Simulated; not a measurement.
# A series of single points on In₃GaN₄

System: In₃GaN₄ (Cm, 8 atoms in the cell).
Method: DFT PBEsol, scalar-relativistic, plane waves, PAW, no spin polarisation.

The 8 runs differ only in the geometry, by a shift of atoms along one path in a fixed cell. The shift s is measured from run 5: N7 moves along the Cartesian direction (0.00, −0.63, −0.78). The structure derives from a Materials Project entry.

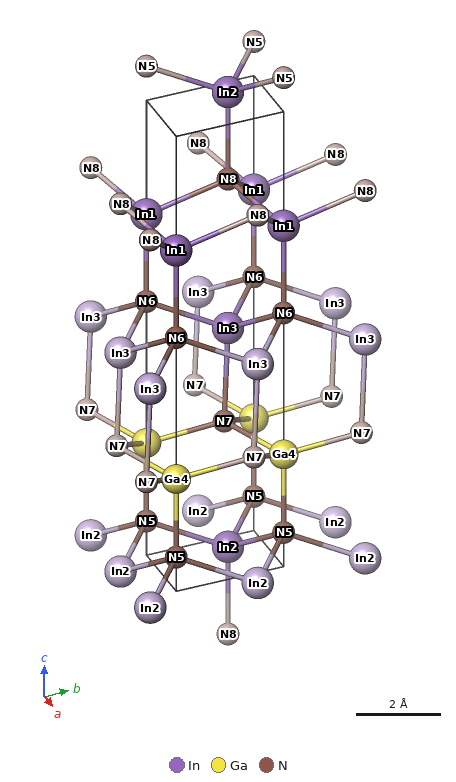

Figure 1. The structure of run 5 (ball-and-stick view of the cell of the calculation, seen slightly off an axis; neighbours outside the cell are drawn fainter; atoms are numbered from 1 in the order of the input). An atom can appear more than once, as a periodic image.

**Input of run 5**
```yaml
crystal:
  lattice:
    - [3.4467482818, 0.0, 0.0]
    - [-1.7233741409, 2.9849715725, 0.0]
    - [0.0, 0.0, 11.2348427806]
  atoms:
    - { symbol: In, position: [0.0, 0.0, 0.7493402665] }
    - { symbol: In, position: [0.3333333333, 0.6666666667, 0.0086534686] }
    - { symbol: In, position: [0.3333333333, 0.6666666667, 0.4898268557] }
    - { symbol: Ga, position: [0.0, 0.0, 0.2468750346] }
    - { symbol: "N", position: [0.0, 0.0, 0.0750961804] }
    - { symbol: "N", position: [0.0, 0.0, 0.5578137749] }
    - { symbol: "N", position: [0.3176197654, 0.6352395308, 0.2856793418] }
    - { symbol: "N", position: [0.3333333333, 0.6666666667, 0.8170949198] }
basis:
  ecutwfc: 420
kpoints:
  mp_grid: { grid: [12, 12, 4] }
hamiltonian:
  xc: pbesol
scf:
  occupations: { method: gaussian, width: 0.15 }
output:
  forces: true
  stress: true
  eigenvalues: true
```

Command:
```bash
dft run input.yaml --threads 2 --pin off --max-ram 5120MiB --backend cpu --events-out ev --progress --plain --runs-dir out
```

Run 2 differs from it as follows:
```diff
-    - { symbol: "N", position: [0.3176197654, 0.6352395308, 0.2856793418] }
+    - { symbol: "N", position: [0.3569036853, 0.7138073705, 0.3117247361] }
```

**Results, with one run withheld**

| run | shift s of N7 (Å) | free energy per atom, from the lowest run given (meV) | pressure (GPa) | force along the path (eV/Å) |
| --- | --- | --- | --- | --- |
| 1 | −0.4500 | 64.42 | 2.20 | 3.817 |
| 2 | −0.3750 | ? | ? | ? |
| 3 | −0.3000 | 12.42 | 0.70 | 1.785 |
| 4 | −0.2250 | 0.00 | 0.25 | 0.874 |
| 5 | 0.0000 | 12.25 | 0.11 | −1.758 |
| 6 | 0.0750 | 33.12 | 0.50 | −2.708 |
| 7 | 0.1125 | 47.00 | 0.79 | −3.216 |
| 8 | 0.1500 | 63.31 | 1.14 | −3.750 |

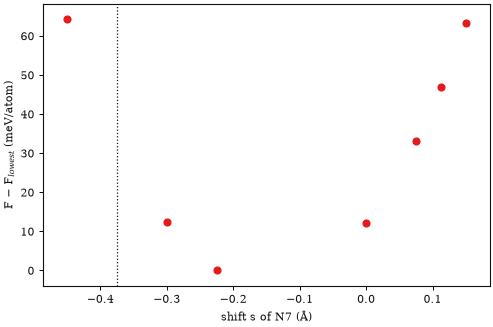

Figure 2. Free energy per atom of the runs given; the dotted line marks run 2.

Fit the runs given and predict run 2.

A cubic polynomial in the coordinate, fitted to the 7 runs given, misses them by at most 0.30 meV per atom. With x = s + 0.0911, it reads F = −2.1736 + 87.547 x + 760.14 x² − 0.90395 x³ (meV per atom). At run 2 it gives 34.26 meV per atom, and the run itself gives 33.67. The slope of the fit gives a force −dF/ds of 2.754 eV/Å along the path (summed over the atoms that move), and the printed forces give 2.759 eV/Å. The fit has its minimum at s = −0.1487 Å. The fit misses that run by 0.59 meV per atom.

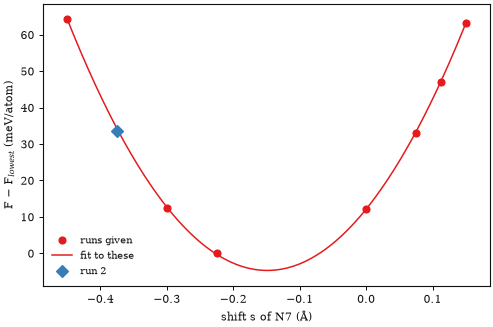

Figure 3. The fit and the withheld run.

**Output, shortened to warnings, some set-up lines, iterations and results (run 2)**
```
Basis set: ecut = 420 eV, 2233 PW (Γ), exchange–correlation on 48×48×160 points (8 copies of the dense FFT grid, shifted against one another)
Symmetry: 2 space group operations
k-points: 164 of 576 (time reversal used)
Initial density: superposition of atomic densities (neutral atoms: chi_scale 0, normalization atom), corrected by the library's trained network
[...]
SCF iter   1: F=—  HF=-21833.803238 eV  |F-HF|=—  |Δ(HF+E_count)|=         —  Δρ=1.41e-2  dr2=2.57e-1  ethr=1.77e-3  ⟨swp⟩=6.3  Hψ=27337  notcnv=0
SCF iter   2: F=—  HF=-21833.738080 eV  |F-HF|=—  |Δ(HF+E_count)|=   6.52e-2  Δρ=2.71e-3  dr2=6.54e-3  ethr=3.57e-4  ⟨swp⟩=2.0  Hψ=10586  notcnv=0  defer=510
SCF iter   3: F=—  HF=-21833.736758 eV  |F-HF|=—  |Δ(HF+E_count)|=   1.32e-3  Δρ=1.16e-3  dr2=1.73e-3  ethr=9.09e-6  ⟨swp⟩=2.5  Hψ=12085  notcnv=0  defer=510
SCF iter   4: F=—  HF=-21833.736552 eV  |F-HF|=—  |Δ(HF+E_count)|=   2.06e-4  Δρ=3.82e-4  dr2=2.54e-4  ethr=2.40e-6  ⟨swp⟩=2.1  Hψ=12525  notcnv=0  defer=372
SCF iter   5: F=—  HF=-21833.736575 eV  |F-HF|=—  |Δ(HF+E_count)|=   2.31e-5  Δρ=1.83e-4  dr2=2.98e-5  ethr=3.53e-7  ⟨swp⟩=2.0  Hψ=12104  notcnv=0  defer=372
SCF iter   6: F=—  HF=-21833.736548 eV  |F-HF|=—  |Δ(HF+E_count)|=   2.78e-5  Δρ=5.90e-5  dr2=4.29e-6  ethr=4.14e-8  ⟨swp⟩=2.0  Hψ=12267  notcnv=0  defer=372
SCF iter   7: F=—  HF=-21833.736549 eV  |F-HF|=—  |Δ(HF+E_count)|=   1.70e-6  Δρ=1.46e-5  dr2=2.40e-7  ethr=5.95e-9  ⟨swp⟩=2.0  Hψ=12017  notcnv=0  defer=372
SCF iter   8: F=-21833.736549 eV  HF=-21833.736549 eV  |F-HF|=1.03e-8  |Δ(HF+E_count)|=   1.35e-7  Δρ=3.42e-6  dr2=1.48e-8  ethr=1.39e-10  ⟨swp⟩=9.8  Hψ=27826  notcnv=0
SCF 1 converged in 8 iterations: F = -21833.736549 eV  dr2 = 1.48e-8
SCF converged after 8 iterations
Free energy (F): -21833.736549 eV
Harris-Foulkes:  -21833.736549 eV  (|F-HF|=1.03e-8)
Internal energy: -21833.735756 eV  (E = F + TS)
E sigma→0 (E₀):  -21833.736153 eV
Entropy (-TS):   -0.000793 eV (-0.099 meV/atom)
Fermi energy:    9.769843 eV
--- Per-component energies (eV) ---
  E_band       = -21.238393
  E_kinetic    = 1366.787455
  E_local      = -5833.502410  (includes V_loc(G=0)·N_el)
  E_nonlocal   = 1724.687799
  E_hartree    = 2397.627656
  E_xc         = -943.022497
  E_vxc        = -657.349128  (∫ρ·V_xc dr)
  E_paw        = -14704.599509  (= ΣΔE_a)
  E_vpaw       = -1417.119010  (= ΣTr[D̂ρ^β])
  E_aug_tail   = 0.000336  (compensation charges beyond the density's cutoff)
  E_ewald      = -5843.397666
  E_core_change = 1.683081  (= ΣΔE_core)
  E_smearing   = -0.000793  (= −TS)
  E_closure    = -0.000000  (closes the sum)
  Σ components = -21833.736549   (vs F -21833.736549, Δ=0.00e0)
--- Forces (eV/Å), atoms counted from 1 ---
  atom   1  In    -0.00000000     0.00834005    -0.29793246
  atom   2  In     0.00000000     0.01117070    -0.29828647
  atom   3  In     0.00000000    -0.09460297     1.95300501
  atom   4  Ga     0.00000000     0.36946131     0.84069797
  atom   5  N      0.00000000     0.03232419     0.41101679
  atom   6  N      0.00000000     0.04091184     0.34202442
  atom   7  N     -0.00000000    -0.36682681    -3.24186631
  atom   8  N      0.00000000    -0.00078634     0.29133816
  max |Σ_I F_I| component: 8.03e-6 eV/Å
--- Stress (GPa, compression-positive) ---
        0.003447       0.000000       0.000000
        0.000000       0.152170      -0.600639
        0.000000      -0.600639       3.887889
  P = ⅓ Tr σ = 1.3478 GPa (13.478 kbar)
```

Cost: 8 timed runs behind this (PBEsol single point; inputs of 8 atoms) needed 31 to 33 s of wall time each (median 32 s), on 2 threads of Arm Neoverse V2. The hosts were shared, and the program was a development build.
